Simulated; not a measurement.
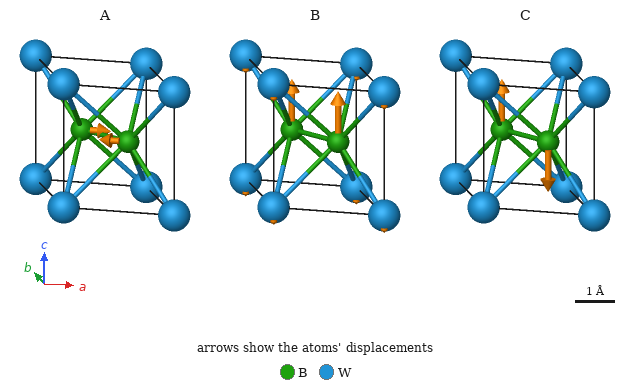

Modes of solid B2W, space group P6/mmm (No. 191), at the zone centre (one member of each degenerate set). The orange arrows give the relative displacements of the atoms. The picture is a ball-and-stick view of the cell of the calculation, seen slightly off an axis.

These are results of DFT LDA, scalar-relativistic, plane waves, PAW, not measurements.

The frequencies depend somewhat on the k-mesh and the smearing.

> Give the symmetry species and the selection rules of each.

A is E₂g, Raman-active by symmetry (875 cm⁻¹). B is A₂u, infrared-active by symmetry (441 cm⁻¹). C is B₁g, silent by symmetry (neither infrared- nor Raman-active) (522 cm⁻¹). The crystal has a centre of inversion, so no mode is both. In a metal the free carriers screen the infrared response.

Run time: a run of the LDA phonon calculation behind this needed 90 s (wall time) on one thread of Arm Neoverse V1, with a peak memory of 0.97 GiB. The host was shared, so the time is rough. The program was a development build.
